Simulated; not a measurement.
## ZnSe: 7 runs along one coordinate

System: ZnSe (F-43m, 2 atoms in the cell).
Method: Kohn-Sham DFT of a periodic cell, PBE0, built-in PAW, no spin polarisation.

The 7 runs differ only in the geometry, by an even scaling of the cell at fixed fractional positions. The structure derives from an entry of the Crystallography Open Database.

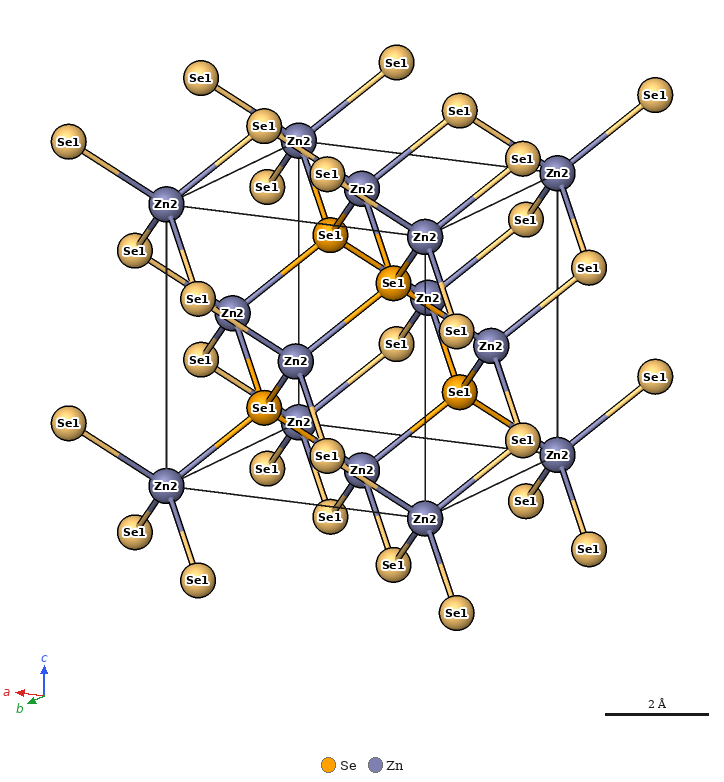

Figure 1. The structure of run 4 (ball-and-stick view of the cell 4 times as large as that of the calculation, set on its symmetry axes, seen at an oblique angle; neighbours outside the cell are drawn fainter; atoms are numbered from 1 in the order of the input).

### Input of run 4
```yaml
crystal:
  lattice:
    - [0.0, 2.8338, 2.8338]
    - [2.8338, 0.0, 2.8338]
    - [2.8338, 2.8338, 0.0]
  atoms:
    - { symbol: Se, position: [0.75, 0.75, 0.75] }
    - { symbol: Zn, position: [0.0, 0.0, 0.0] }
hamiltonian:
  xc: pbe0
  pseudopotentials: { kind: paw }
kpoints:
  mp_grid: { grid: [4, 4, 4] }
scf:
  occupations: { method: fermi_dirac, width: 0.05 }
output:
  forces: true
  stress: true
  eigenvalues: true
```

Command:
```bash
dft run input.yaml --threads 2 --pin off --max-ram 5632MiB --backend cpu --events-out ev --progress --plain --runs-dir out
```

Lattice vectors (Å) and fractional positions of run 4:
```
   0.000000    2.833800    2.833800
   2.833800    0.000000    2.833800
   2.833800    2.833800    0.000000
Se  0.750000  0.750000  0.750000
Zn  0.000000  0.000000  0.000000
```

Run 5 differs from it as follows:
```diff
-    - [0.0, 2.8338, 2.8338]
-    - [2.8338, 0.0, 2.8338]
-    - [2.8338, 2.8338, 0.0]
+    - [0.0, 2.8525674344, 2.8525674344]
+    - [2.8525674344, 0.0, 2.8525674344]
+    - [2.8525674344, 2.8525674344, 0.0]
```

### Results, with one run withheld

| run | volume per atom (Å³) | free energy per atom, from the lowest run given (meV) | pressure (GPa) | gap on the mesh (eV) |
| --- | --- | --- | --- | --- |
| 1 | 21.391 | 30.27 | 6.09 | 3.39 |
| 2 | 21.846 | 15.51 | 4.30 | 3.29 |
| 3 | 22.301 | 5.64 | 2.70 | 3.19 |
| 4 | 22.757 | 0.00 | 1.26 | 3.10 |
| 5 | 23.212 | ? | ? | ? |
| 6 | 23.667 | 0.16 | −1.20 | 2.92 |
| 7 | 24.122 | 5.01 | −2.25 | 2.83 |

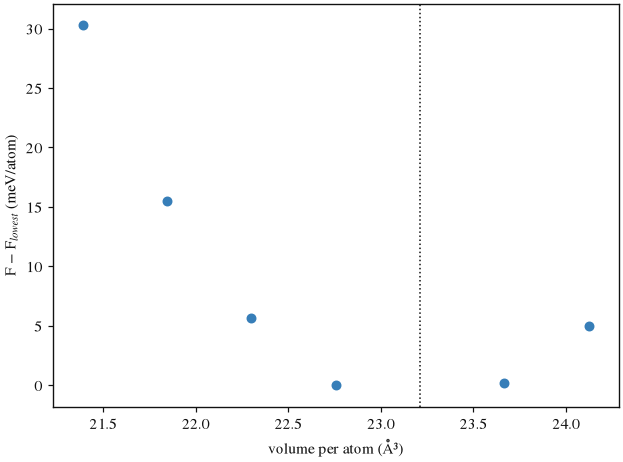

Figure 2. Free energy per atom of the runs given; the dotted line marks run 5.

Fit the runs given and predict run 5.

A cubic polynomial in V^(−2/3) (the Birch–Murnaghan form), fitted to the 6 runs given, misses them by at most 0.04 meV per atom. With x = V^(−2/3) − 0.12493 Å⁻², it reads F = 1.0137 + 2689.8 x + 6.8343e+05 x² + 1.9022e+06 x³ (meV per atom). At run 5 it gives −1.65 meV per atom, and the run itself gives −1.70. The slope of the fit gives a pressure −dF/dV of −0.04 GPa there, and the run prints −0.04 GPa. The fit has its minimum at 23.197 Å³ per atom, where V d²F/dV² gives 62.4 GPa: the bulk modulus at this level, since symmetry fixes the shape and the positions. The gap on the mesh goes, without turning, from 3.39 eV in run 1 to 2.83 eV in run 7; run 5 has 3.01 eV. These are gaps of this functional on this mesh, which can miss the band edges; they aren't the measured gap.

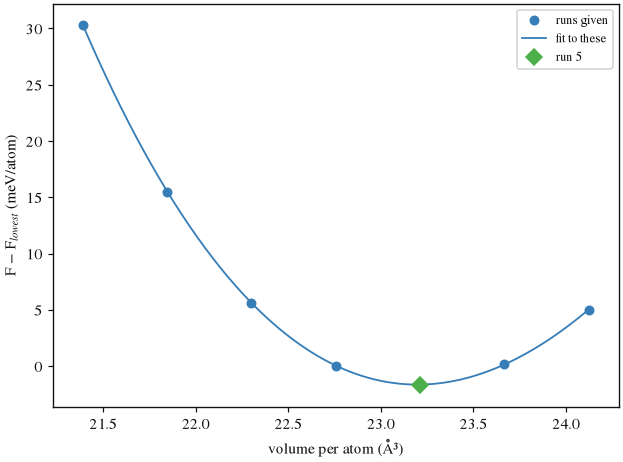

Figure 3. The fit and the withheld run.

### Output, shortened to warnings, some set-up lines, iterations and results (run 5)
```
Warning: output.stress: scf.convergence.dr2_threshold = 1e-7 eV (the SCF's general default) is looser than the 2e-10 eV advised for a printed stress (1e-10 eV for each atom of the cell: 2). What an SCF threshold leaves in a stress goes as its square root, and in the free energy as the threshold itself, and one threshold admits the most on a small cell: of the crystals measured, under no hybrid …
Warning: output.stress: scf.exx.energy_threshold = 1e-6 eV is looser than the 2e-8 eV advised for a stress under a hybrid functional (1e-8 eV for each atom of the cell: 2). Every SCF of the exchange loop can meet its threshold on dr2 while the loop round them stops early: no threshold on dr2 bounds what that leaves in the stress. Set scf.exx.energy_threshold to 2e-8 eV or tighter. The threshold …
Basis set: ecut = 420 eV, 893 PW (Γ), exchange–correlation on 54×54×54 points (8 copies of the dense FFT grid, shifted against one another)
Symmetry: 24 space group operations
k-points: 8 of 64 (time reversal used)
Initial density: superposition of atomic densities (neutral atoms: chi_scale 0, normalization atom), corrected by the library's trained network
[...]
SCF iter   1: F=—  HF=-8789.471570 eV  |F-HF|=—  |Δ(HF+E_count)|=         —  Δρ=1.71e-3  dr2=6.67e-4  ethr=1.77e-3  ⟨swp⟩=8.1  Hψ=635  notcnv=0
SCF iter   2: F=—  HF=-8789.471430 eV  |F-HF|=—  |Δ(HF+E_count)|=   1.40e-4  Δρ=9.29e-4  dr2=3.07e-4  ethr=2.38e-6  ⟨swp⟩=4.2  Hψ=494  notcnv=0
SCF iter   3: F=-8789.471302 eV  HF=-8789.471295 eV  |F-HF|=7.66e-6  |Δ(HF+E_count)|=   1.36e-4  Δρ=2.18e-4  dr2=1.12e-5  ethr=3.98e-8  ⟨swp⟩=2.1  Hψ=615  notcnv=0
SCF 1 stopped early in 3 iterations: F = -8789.471302 eV  dr2 = 1.12e-5
SCF iter   1: F=—  HF=-8791.152411 eV  |F-HF|=—  |Δ(HF+E_count)|=         —  Δρ=1.86e-2  dr2=8.09e-2  ethr=3.99e-7  ⟨swp⟩=6.1  Hψ=724  notcnv=0
[... 7 lines ...]
SCF iter   2: F=—  HF=-8791.135848 eV  |F-HF|=—  |Δ(HF+E_count)|=   1.22e-6  Δρ=2.86e-5  dr2=3.39e-7  ethr=5.27e-9  ⟨swp⟩=4.0  Hψ=475  notcnv=0
SCF iter   3: F=—  HF=-8791.135849 eV  |F-HF|=—  |Δ(HF+E_count)|=   8.82e-7  Δρ=2.32e-5  dr2=1.48e-7  ethr=4.96e-10  ⟨swp⟩=4.0  Hψ=435  notcnv=0
SCF iter   4: F=—  HF=-8791.135849 eV  |F-HF|=—  |Δ(HF+E_count)|=   2.37e-8  Δρ=9.48e-6  dr2=1.95e-8  ethr=4.06e-10  ⟨swp⟩=2.6  Hψ=265  notcnv=0
SCF iter   5: F=-8791.135849 eV  HF=-8791.135849 eV  |F-HF|=1.91e-10  |Δ(HF+E_count)|=  4.71e-10  Δρ=1.36e-6  dr2=3.72e-9  ethr=5.72e-11  ⟨swp⟩=3.0  Hψ=324  notcnv=0
SCF 3 converged in 5 iterations: F = -8791.135849 eV  dr2 = 3.72e-9
  Residual-converged pass: ⟨swp⟩=3.1  Hψ=321  notcnv=0  max |occ|·‖R‖ = 2.2e-6 eV (tolerance 2.4e-6 eV)  dr2=3.72e-9  dr2_onsite=2.53e-10  max |Δocc| = 1.7e-21
hybrid outer 2: dexx = +1.109e-6 eV, tail = 5.29e-8 eV, Δε = 3.43e-3 eV (about 1.41e-4 eV left of the loop's levels)
hybrid SCF converged: 2 outer / 11 inner (+3 warm-up), last move |dexx| = 1.11e-6 eV, tail = 5.29e-8 eV
Stability not checked: this state was not tested for a lower state beside it, because the functional holds exact exchange (a hybrid, or Hartree-Fock), whose exchange loop this test does not read (fock_operator; see scf.lower_state_search)
Free energy (F): -8791.135849 eV
Frozen-core exchange: fock
Harris-Foulkes:  -8791.135849 eV  (|F-HF|=1.91e-10)
Internal energy: -8791.135849 eV  (E = F + TS)
E sigma→0 (E₀):  -8791.135849 eV
Fermi energy:    7.050564 eV
--- Per-component energies (eV) ---
  E_band       = -471.760122
  E_kinetic    = 248.819251
  E_local      = -4431.550519  (includes V_loc(G=0)·N_el)
  E_nonlocal   = 22.903053
  E_hartree    = 2056.752606
  E_xc         = -184.911218
  E_vxc        = -115.319844  (∫ρ·V_xc dr)
  E_exx        = -121.771404  (= α·E_x^exact, valence–valence)
  E_paw        = -3677.820022  (= ΣΔE_a)
  E_vpaw       = -66.572702  (= ΣTr[D̂ρ^β])
  E_aug_tail   = -0.000963  (compensation charges beyond the density's cutoff)
  E_ewald      = -2703.041387
  E_core_change = -0.515251  (= ΣΔE_core)
  E_smearing   = -0.000000  (= −TS)
  E_closure    = 0.000005  (closes the sum)
  Σ components = -8791.135849   (vs F -8791.135849, Δ=0.00e0)
--- Forces (eV/Å), atoms counted from 1 ---
  atom   1  Se     0.00000000    -0.00000000     0.00000000
  atom   2  Zn    -0.00000000     0.00000000    -0.00000000
  max |Σ_I F_I| component: 2.27e-16 eV/Å
--- Stress (GPa, compression-positive) ---
       -0.039438       0.000000      -0.000000
       -0.000000      -0.039438       0.000000
       -0.000000       0.000000      -0.039438
  P = ⅓ Tr σ = -0.0394 GPa (-0.394 kbar)
```

The program warns: the exchange loop's threshold is looser than advised for the stress; the SCF threshold is looser than advised for the printed stress.

Time and hardware: 7 timed runs behind this (PBE0 single point; inputs of 2 atoms) took 46 to 57 s of wall time each (median 50 s), on 2 threads of Intel Xeon at 2.5 GHz (Skylake/Cascade Lake). The hosts were shared with other jobs. The program was a development build.
